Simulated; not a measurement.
## Nudged elastic band, with input and output: B16P16F (charge −1) (part 3 of 3)

The same run, continued: B16P16F (defect cell, 33 atoms in the cell, total charge −1); DFT PBE, scalar-relativistic, plane waves, PAW, no spin polarisation; cutoff 420 eV, 2×2×2 k-mesh, Gaussian smearing of 0.02 eV. The structure derives from a Materials Project entry. It belongs to a series of runs on one base structure; here: climbing-image band for the jump of F by 3.22 A.

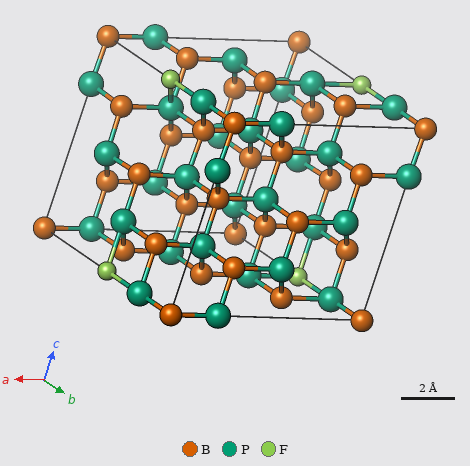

Fig. 1: The input geometry (ball-and-stick view of the cell of the calculation, seen at an oblique angle).

Output, continued:
```
--- NEB band (5 images, 13 band iterations, 286 SCF iterations) ---
  forward barrier  = 1.242944 eV
  backward barrier = 1.242944 eV
  lagrangian_above_aufbau_ev (what the smearing adds, to first order; not taken off the barriers): saddle image +0.000000 eV, end points +0.000000 and +0.000000 eV
  climbing image's point = of an order that was not read
  energies are F+E_penalty+E_count in eV, relative to image 0
  image     s (Å)  Δ vs image 0  max|band force component| (eV/Å)
      0    0.0000      0.000000                                 —
      1    0.9594      1.151943                          4.091e-3
      2    1.9186      0.634806                          1.327e-2
  *   3    2.8776      1.242944                          8.697e-3
      4    4.0305     -0.000000                                 —
  climbing-image geometry (image 3):
  cell:  # Å, volume = 376.3367 Å³
    - [4.5481927936, 4.5481927936, -4.5481927936]
    - [-4.5481927936, -4.5481927936, -4.5481927936]
    - [-4.5481927936, 4.5481927936, 4.5481927936]
  atoms:
    - { symbol: B, position: [0.2673861032020664, 0.5192342939767929, 0.26308107473994546] }
    - { symbol: B, position: [0.5105143689547594, 0.25192574761133946, 0.25734763712720643] }
    - { symbol: B, position: [0.7470298161600392, -0.0010639591632161938, 0.24912014880750188] }
    - { symbol: B, position: [0.7487488973804155, 0.4995087140107525, 0.7512518116156441] }
    - { symbol: B, position: [1.7133453480337821e-6, 0.504892712829248, 0.5021504339752587] }
    - { symbol: B, position: [0.25297356656444836, 0.2519079038251348, 0.5020920110337528] }
    - { symbol: B, position: [0.5011595443824568, 0.004276156732627181, 0.5036510398979582] }
    - { symbol: B, position: [0.7523996870032528, 0.7530798025625136, 0.5036484736848648] }
    - { symbol: B, position: [1.7119131860421355e-6, 0.7624023027924314, 0.2573409726748098] }
    - { symbol: B, position: [0.4988438623720617, 0.5031183291674846, 0.0024932026776479372] }
    - { symbol: B, position: [0.7326173272714702, 0.25184995592176374, -0.004303321409724614] }
    - { symbol: B, position: [1.7107896468915307e-6, 0.251903332747063, 0.753279179487317] }
    - { symbol: B, position: [0.24760372439653586, 1.0006818266968631, 0.751250501341041] }
    - { symbol: B, position: [0.48948904612244104, 0.7414130682913753, 0.7468349610424153] }
    - { symbol: B, position: [1.6702011701001662e-6, -0.015569763392555381, -0.004369734837596805] }
    - { symbol: B, position: [0.25125449105666986, 0.7507615015466733, 0.0025046054074562007] }
    - { symbol: P, position: [0.25326544735284984, 0.5051665088673887, 0.0053281351242754765] }
    - { symbol: P, position: [0.4922761203055624, 0.25189565274993503, 0.0008534697829689353] }
    - { symbol: P, position: [0.732056588684373, -0.016037797256259645, -0.009949661826394451] }
    - { symbol: P, position: [0.7530023827888833, 0.5031614508931217, 0.5042036684135609] }
    - { symbol: P, position: [1.6845417122324235e-6, 0.5198825281583629, 0.2580662358884699] }
    - { symbol: P, position: [0.267946832146071, 0.25190733750459865, 0.2579954794201491] }
    - { symbol: P, position: [0.5017608452468814, 0.0006606673208582187, 0.25294839875146385] }
    - { symbol: P, position: [0.7487489465429595, 0.7536631524374007, 0.2529399507737451] }
    - { symbol: P, position: [1.7060471391161514e-6, 0.744155534042204, 0.000870247453995443] }
    - { symbol: P, position: [0.49824254866878454, 0.49890151974032565, 0.7511892613336568] }
    - { symbol: P, position: [0.7467379544475684, 0.25190276595861144, 0.7520643810228052] }
    - { symbol: P, position: [1.7062452181970666e-6, 0.2518919482974741, 0.49952954781734715] }
    - { symbol: P, position: [0.2512544612097514, 0.004915897329952387, 0.5041927087253729] }
    - { symbol: P, position: [0.5077272866372223, 0.7596212185215467, 0.508579043657038] }
    - { symbol: P, position: [1.6986582083711177e-6, -0.0013556430880738435, 0.7520642187543883] }
    - { symbol: P, position: [0.24700104293480846, 0.7501607768654127, 0.751202993502575] }
    - { symbol: F, position: [1.6566260395284305e-6, 0.2518747304008514, 0.10810981213908571] }
```

The last band as extended XYZ (Å, eV, eV/Å):
```
33
Lattice="4.5482 4.5482 -4.5482 -4.5482 -4.5482 -4.5482 -4.5482 4.5482 4.5482" Properties=species:S:1:pos:R:3:forces:R:3 image=0 energy=-15392.73504
B    -2.2741    0.0735   -2.2741   -0.0003   0.0018  -0.0003
B     0.0000    2.2741   -2.2741   -0.0003   0.0002  -0.0001
B     2.2741    4.5482   -2.2741    0.0000  -0.0002   0.0002
B    -2.2742    4.4747   -2.2742    0.0005  -0.0018   0.0006
B    -4.5735    0.0253    0.0253   -0.0024   0.0019   0.0017
B    -2.2741    2.2741    0.0000   -0.0001   0.0001  -0.0002
B     0.0253    4.5229    0.0253    0.0019  -0.0024   0.0021
B    -2.2741    2.2741   -4.5482    0.0003   0.0000  -0.0003
B    -4.6218   -2.2742   -2.2742   -0.0021   0.0006   0.0005
B     0.0253    0.0253   -4.5735    0.0017   0.0020  -0.0024
B     2.2741    2.2741   -4.4747   -0.0002  -0.0003   0.0017
B    -4.4747    2.2741    2.2741    0.0016  -0.0002  -0.0002
B    -6.8223    0.0000   -2.2741    0.0002  -0.0002   0.0001
B    -4.5482    2.2741   -2.2741   -0.0003   0.0000   0.0003
B    -0.0253   -0.0254   -0.0254   -0.0018  -0.0014  -0.0017
B    -2.2742   -2.2742   -4.6218    0.0004   0.0007  -0.0020
P    -1.0978   -1.0978   -3.4505   -0.0038  -0.0035   0.0043
P     1.1380    1.1380   -3.3958    0.0001   0.0001   0.0000
P     3.4101    3.4101   -3.3958   -0.0002  -0.0002  -0.0007
P    -1.1380    3.3958   -3.4101   -0.0005   0.0003  -0.0002
P    -3.4505   -1.0978   -1.0978    0.0043  -0.0034  -0.0037
P    -1.1381    1.1524   -1.1381    0.0000  -0.0008   0.0000
P     1.1380    3.4102   -1.1524   -0.0002  -0.0004   0.0005
P    -1.1524    1.1380   -5.6862    0.0004  -0.0003  -0.0004
P    -3.4505   -3.4505   -3.4505    0.0038   0.0039   0.0037
P    -3.4101    3.3958   -1.1380   -0.0002   0.0004  -0.0005
P    -1.0978    5.6460   -1.0978   -0.0036   0.0043  -0.0036
P    -3.3958    1.1380    1.1380    0.0001   0.0002   0.0002
P    -1.1524    3.4102    1.1380    0.0005  -0.0004  -0.0003
P    -3.4102    1.1524   -3.4102    0.0000  -0.0002   0.0000
P    -3.3958    3.4101    3.4101   -0.0007  -0.0002  -0.0003
P    -5.6862    1.1380   -1.1524   -0.0004  -0.0003   0.0003
F    -2.2743   -2.2741   -2.2742    0.0011  -0.0005   0.0006
33
Lattice="4.5482 4.5482 -4.5482 -4.5482 -4.5482 -4.5482 -4.5482 4.5482 4.5482" Properties=species:S:1:pos:R:3:forces:R:3 image=1 energy=-15391.58310
B    -2.3349    0.1233   -2.3173    0.0298   0.0528   0.0249
B    -0.0293    2.2730   -2.2653    0.0170   0.0039   0.0115
B     2.2649    4.5369   -2.2751    0.0156   0.0116   0.0018
B    -2.2748    4.5372   -2.2571    0.0218   0.0076   0.0181
B    -4.6360    0.0243    0.0243    0.0019   0.0302   0.0302
B    -2.2832    2.2731   -0.0113    0.0156   0.0018   0.0116
B     0.0070    4.4770    0.0255    0.0310   0.0018   0.0281
B    -2.2925    2.2825   -4.5589   -0.0002   0.0143   0.0104
B    -4.5762   -2.2568   -2.2569    0.0022   0.0162   0.0162
B     0.0070    0.0255   -4.6194    0.0310   0.0281   0.0018
B     2.2133    2.2309   -4.4249    0.0298   0.0249   0.0528
B    -4.4402    2.2301    2.2301    0.0516   0.0317   0.0317
B    -6.8407   -0.0107   -2.2657   -0.0002   0.0104   0.0143
B    -4.5775    2.2829   -2.2752    0.0170   0.0115   0.0039
B    -0.0219   -0.0044   -0.0044   -0.0136  -0.0152  -0.0152
B    -2.2748   -2.2571   -4.5592    0.0218   0.0181   0.0076
P    -1.0926   -1.0753   -3.5063    0.0471   0.0488   0.0176
P     1.0913    1.1097   -3.3718    0.0240   0.0197   0.0135
P     3.3812    3.3992   -3.3953    0.0140   0.0092  -0.0081
P    -1.1716    3.4106   -3.4006    0.0108   0.0103   0.0151
P    -3.5215   -1.0757   -1.0757    0.0096   0.0431   0.0431
P    -1.1670    1.1529   -1.1490    0.0140  -0.0081   0.0092
P     1.1295    3.3941   -1.1374    0.0196   0.0100   0.0095
P    -1.1552    1.1479   -5.7023    0.0121   0.0156   0.0089
P    -3.4156   -3.3978   -3.3978   -0.0041  -0.0084  -0.0084
P    -3.4187    3.4108   -1.1541    0.0196   0.0095   0.0100
P    -1.0926    5.5901   -1.0753    0.0471   0.0176   0.0488
P    -3.3886    1.1087    1.1086    0.0126   0.0230   0.0230
P    -1.1552    3.3941    1.1479    0.0121   0.0089   0.0156
P    -3.4569    1.1764   -3.4385    0.0240   0.0135   0.0197
P    -3.4120    3.3990    3.3990   -0.0153   0.0097   0.0097
P    -5.7198    1.1476   -1.1376    0.0108   0.0151   0.0103
F    -1.7464   -1.7356   -1.7356   -0.5305  -0.4871  -0.4871
33
Lattice="4.5482 4.5482 -4.5482 -4.5482 -4.5482 -4.5482 -4.5482 4.5482 4.5482" Properties=species:S:1:pos:R:3:forces:R:3 image=2 energy=-15392.10024
B    -2.3488    0.0453   -2.3114    0.0012  -0.0271  -0.0348
B    -0.0416    2.2924   -2.2619    0.0139   0.0117  -0.0229
B     2.2450    4.5483   -2.2523    0.0030  -0.0138  -0.0124
B    -2.3073    4.5251   -2.2675   -0.0013  -0.0038  -0.0144
B    -4.6090    0.0047    0.0047    0.0202  -0.0284  -0.0284
B    -2.3032    2.2959    0.0001    0.0030  -0.0124  -0.0138
B    -0.0330    4.5198    0.0074   -0.0124   0.0151  -0.0270
B    -2.2860    2.2826   -4.5457   -0.0083  -0.0122  -0.0115
B    -4.6006   -2.2636   -2.2636   -0.0220  -0.0258  -0.0258
B    -0.0330    0.0074   -4.5766   -0.0124  -0.0270   0.0151
B     2.1994    2.2368   -4.5029    0.0012  -0.0348  -0.0271
B    -4.5338    2.2304    2.2304   -0.0493   0.0203   0.0203
B    -6.8341    0.0025   -2.2656   -0.0084  -0.0116  -0.0122
B    -4.5898    2.2863   -2.2559    0.0139  -0.0229   0.0117
B    -0.0025    0.0352    0.0352    0.0448   0.0103   0.0103
B    -2.3073   -2.2675   -4.5713   -0.0013  -0.0144  -0.0038
P    -1.1661   -1.1290   -3.4891   -0.0216  -0.0287   0.0106
P     1.0750    1.1162   -3.3778    0.0046  -0.0210  -0.0132
P     3.3721    3.4164   -3.3588    0.0235  -0.0295   0.0197
P    -1.1724    3.4125   -3.4032    0.0076  -0.0022  -0.0229
P    -3.5088   -1.1256   -1.1256   -0.0122  -0.0521  -0.0521
P    -1.1761    1.1894   -1.1318    0.0235   0.0197  -0.0295
P     1.1027    3.4113   -1.1348   -0.0005   0.0007  -0.0103
P    -1.1704    1.1453   -5.6843   -0.0034  -0.0197  -0.0076
P    -3.4236   -3.3835   -3.3835    0.0119  -0.0085  -0.0085
P    -3.4455    3.4134   -1.1370   -0.0005  -0.0103   0.0007
P    -1.1661    5.6073   -1.1290   -0.0216   0.0106  -0.0287
P    -3.4128    1.1111    1.1111   -0.0066  -0.0061  -0.0061
P    -1.1704    3.4121    1.1453   -0.0034  -0.0076  -0.0197
P    -3.4732    1.1704   -3.4320    0.0046  -0.0132  -0.0210
P    -3.3814    3.4128    3.4128   -0.0018  -0.0069  -0.0069
P    -5.7206    1.1450   -1.1357    0.0076  -0.0229  -0.0022
F    -1.1786   -1.2139   -1.2139    0.0026   0.3743   0.3743
33
Lattice="4.5482 4.5482 -4.5482 -4.5482 -4.5482 -4.5482 -4.5482 4.5482 4.5482" Properties=species:S:1:pos:R:3:forces:R:3 image=3 energy=-15391.49210
B    -2.3420    0.0511   -2.3812   -0.0026  -0.0036  -0.0032
B     0.0056    2.3466   -2.2973    0.0021   0.0006   0.0006
B     2.2694    4.5355   -2.2597   -0.0010   0.0013   0.0028
B    -2.2832    4.5504   -2.2605   -0.0003   0.0010  -0.0007
B    -4.5802   -0.0125   -0.0125   -0.0004   0.0008   0.0008
B    -2.2788    2.2885   -0.0127   -0.0010   0.0028   0.0013
B    -0.0308    4.5506   -0.0081    0.0000  -0.0025  -0.0009
B    -2.2938    2.2876   -4.5565    0.0015  -0.0001   0.0017
B    -4.6380   -2.2971   -2.2971   -0.0026  -0.0012  -0.0012
B    -0.0308   -0.0081   -4.5458    0.0000  -0.0009  -0.0025
B     2.2062    2.1671   -4.4971   -0.0026  -0.0032  -0.0036
B    -4.5718    2.2804    2.2803   -0.0017   0.0013   0.0013
B    -6.8420   -0.0083   -2.2606    0.0015   0.0017  -0.0001
B    -4.5425    2.2510   -2.2016    0.0021   0.0006   0.0006
B     0.0907    0.0509    0.0509   -0.0088  -0.0023  -0.0023
B    -2.2832   -2.2605   -4.5460   -0.0003  -0.0007   0.0010
P    -1.1699   -1.1215   -3.4253    0.0015  -0.0003   0.0020
P     1.0894    1.0972   -3.3808   -0.0008   0.0022   0.0010
P     3.4477    3.3572   -3.3018    0.0035   0.0012   0.0012
P    -1.1569    3.4295   -3.4201   -0.0005  -0.0007  -0.0002
P    -3.5383   -1.1908   -1.1908    0.0059  -0.0001  -0.0001
P    -1.1005    1.2464   -1.1910    0.0035   0.0012   0.0012
P     1.1286    3.4296   -1.1347   -0.0017  -0.0002  -0.0008
P    -1.1728    1.1281   -5.6828    0.0011   0.0006  -0.0001
P    -3.3885   -3.3806   -3.3806    0.0023   0.0012   0.0012
P    -3.4196    3.4136   -1.1186   -0.0017  -0.0008  -0.0002
P    -1.1699    5.6711   -1.1215    0.0015   0.0020  -0.0003
P    -3.4176    1.1263    1.1263   -0.0024   0.0003   0.0003
P    -1.1728    3.4136    1.1281    0.0011  -0.0001   0.0006
P    -3.4588    1.1675   -3.4510   -0.0008   0.0010   0.0021
P    -3.4144    3.4267    3.4267    0.0010  -0.0020  -0.0020
P    -5.7051    1.1281   -1.1187   -0.0005  -0.0002  -0.0007
F    -1.6373   -0.6539   -0.6539    0.0008  -0.0007  -0.0007
33
Lattice="4.5482 4.5482 -4.5482 -4.5482 -4.5482 -4.5482 -4.5482 4.5482 4.5482" Properties=species:S:1:pos:R:3:forces:R:3 image=4 energy=-15392.73504
B    -2.2742   -0.0001   -2.3477    0.0004   0.0007  -0.0020
B     0.0253    2.2994   -2.2994    0.0017   0.0020  -0.0024
B     2.2741    4.5482   -2.2006   -0.0002  -0.0003   0.0017
B    -2.2741    4.5482   -2.2741    0.0003   0.0000  -0.0003
B    -4.6218   -0.0001   -0.0001   -0.0021   0.0006   0.0005
B    -2.2741    2.3476    0.0000   -0.0003   0.0018  -0.0003
B     0.0000    4.5482    0.0000   -0.0003   0.0002  -0.0001
B    -2.2741    2.2741   -4.5482    0.0000  -0.0002   0.0002
B    -4.5735   -2.2995   -2.2995   -0.0018  -0.0014  -0.0017
B     0.0000    0.0000   -4.5482   -0.0003   0.0000   0.0003
B     2.2740    2.2006   -4.5483    0.0005  -0.0018   0.0006
B    -4.5735    2.2994    2.2994   -0.0024   0.0019   0.0017
B    -6.8223    0.0000   -2.2741   -0.0001   0.0001  -0.0002
B    -4.5229    2.2488   -2.2488    0.0019  -0.0024   0.0021
B     0.0735    0.0000    0.0000    0.0016  -0.0002  -0.0002
B    -2.2741   -2.2741   -4.5482    0.0002  -0.0002   0.0001
P    -1.1380   -1.1361   -3.4265   -0.0004  -0.0003   0.0003
P     1.1380    1.1217   -3.4121   -0.0002   0.0004  -0.0005
P     3.4504    3.3719   -3.3719   -0.0036   0.0043  -0.0036
P    -1.1524    3.4121   -3.4121    0.0004  -0.0003  -0.0004
P    -3.4505   -1.1764   -1.1764    0.0038   0.0039   0.0037
P    -1.0978    1.1763   -1.1764   -0.0038  -0.0035   0.0043
P     1.1380    3.4121   -1.1217    0.0001   0.0001   0.0000
P    -1.1381    1.1360   -5.6699   -0.0002  -0.0002  -0.0007
P    -3.3958   -3.4122   -3.4122   -0.0007  -0.0002  -0.0003
P    -3.4102    3.4265   -1.1361    0.0000  -0.0002   0.0000
P    -1.1380    5.6699   -1.1361   -0.0005   0.0003  -0.0002
P    -3.4505    1.1763    1.1763    0.0043  -0.0034  -0.0037
P    -1.1381    3.4265    1.1360    0.0000  -0.0008   0.0000
P    -3.4101    1.1361   -3.4265   -0.0002  -0.0004   0.0005
P    -3.3958    3.4121    3.4121    0.0001   0.0002   0.0002
P    -5.7006    1.1361   -1.1361    0.0005  -0.0004  -0.0003
F    -2.2743    0.0000   -0.0002    0.0010  -0.0005   0.0006
```

Cost: a run of the PBE path search behind this (33 atoms in its input) took 3.9 min on 4 threads of Arm Neoverse V2, with a peak memory of 1.5 GiB. The command was `dft run input.yaml --threads 4 --pin off --max-ram 8192MiB --backend cpu --events-out ev --progress --plain --runs-dir out`. The host was shared, so the time is rough. The program was a development build.
